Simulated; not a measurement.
System: TiSi₂, space group Fddd (No. 70).

The given structure:
```cif
data_structure
_symmetry_space_group_name_H-M 'P 1'
_symmetry_Int_Tables_number 1
_cell_length_a 5.9261
_cell_length_b 4.8842
_cell_length_c 4.7595
_cell_angle_alpha 75.818
_cell_angle_beta 53.042
_cell_angle_gamma 51.140
_cell_volume 83.76
loop_
_atom_site_label
_atom_site_type_symbol
_atom_site_fract_x
_atom_site_fract_y
_atom_site_fract_z
_atom_site_occupancy
Ti1 Ti 0.75000 0.75000 0.75000 1
Ti2 Ti 0.50000 0.50000 0.50000 1
Si1 Si 0.08300 0.41700 0.08300 1
Si2 Si 0.41700 0.08300 0.41700 1
Si3 Si 0.16700 0.83300 0.16700 1
Si4 Si 0.83300 0.16700 0.83300 1
```

Input of one of the runs behind the figure:
```
crystal:
  lattice:
    - [0.0, 4.1316811636, 4.2756579113]
    - [2.3944286297, 0.0, 4.2756579113]
    - [2.3944286297, 4.1316811636, 0.0]
  atoms:
    - { symbol: Ti, position: [0.75, 0.75, 0.75] }
    - { symbol: Ti, position: [0.5, 0.5, 0.5] }
    - { symbol: Si, position: [0.083, 0.417, 0.083] }
    - { symbol: Si, position: [0.417, 0.083, 0.417] }
    - { symbol: Si, position: [0.167, 0.833, 0.167] }
    - { symbol: Si, position: [0.833, 0.167, 0.833] }
kpoints:
  mp_grid: { grid: [8, 8, 8] }
  band_path:
    path:
      - [0.0, 0.0, 0.0]
      - [0.5, 0.0, 0.5]
      - [1.0, 0.5, 0.5]
      - [0.5, 0.5, 0.0]
      - [0.0, 0.0, 0.0]
      - [0.0, 0.4123673781, 0.4123673781]
      - [1.0, 0.5876326219, 0.5876326219]
      - [1.0, 0.5, 0.5]
      - [0.5, 0.0, 0.5]
    npoints: 5
scf:
  occupations: { method: fermi_dirac, width: 0.08 }
hamiltonian:
  xc: pbesol
  pseudopotentials: { kind: all_electron, lapw: { basis_error: 0.0005 } }
output:
  forces: true
  stress: true
  eigenvalues: true
```

Command:
```bash
dft run input.yaml --threads 2 --pin off --max-ram 8192MiB --backend cpu --events-out ev --progress --plain --runs-dir out
```

How it was computed, with an electronic-structure code: periodic Kohn-Sham DFT of a crystal at fixed atoms, scaled to the stated factor times the given cell; pressure positive in compression, energy less spherical unpolarised free atoms. Level: PBEsol.

- method: all-electron LAPW
- relativity: scalar
- k mesh: 8×8×8
- occupations: Fermi–Dirac
- smearing width: 0.08 eV
- basis error target: 0.5 (meV/atom)
- nucleus: Gaussian

V(given) is 13.96 Å³/atom.

Predict the energy less free atoms and pressure against V/V(given). The V/V(given) takes the values 0.94, 0.98, 1.01, 1.04.

The energy less free atoms is −6.8963 eV/atom at V/V(given) 0.94 and −6.8974 eV/atom at 1.04; the lowest computed point is at V/V(given) 0.98 (−6.9133 eV/atom), and no other minimum shows among the points. The pressure falls from 8.6 GPa at V/V(given) 0.94 to −7.0 GPa at 1.04, and changes sign near 0.99.

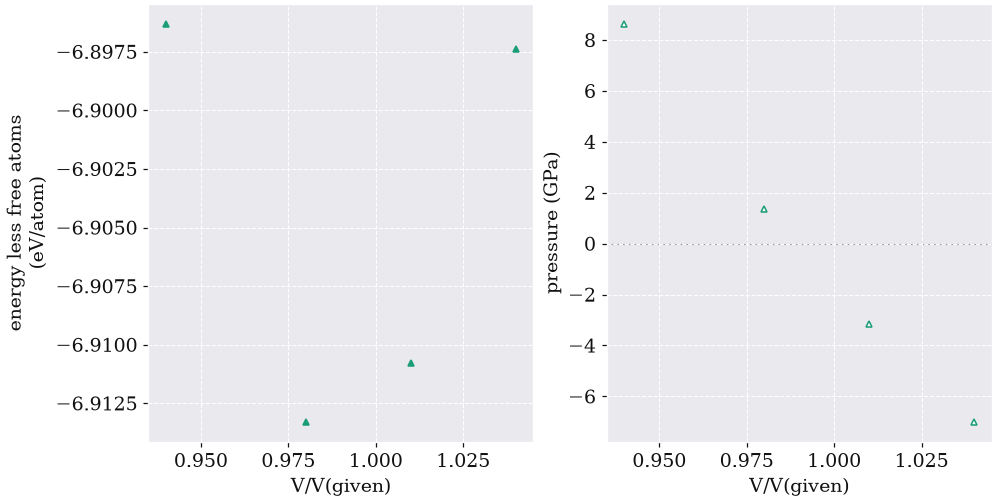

Note: the atomic fractions, and in a volume scan the shape, are frozen while scaling, which makes layered, chain and framework solids too stiff.

Cost: 4 timed runs behind this (inputs of 6 atoms) needed 41 to 44 s of wall time each, on 2 threads of Arm Neoverse V2. The hosts were shared, and the program was a development build.
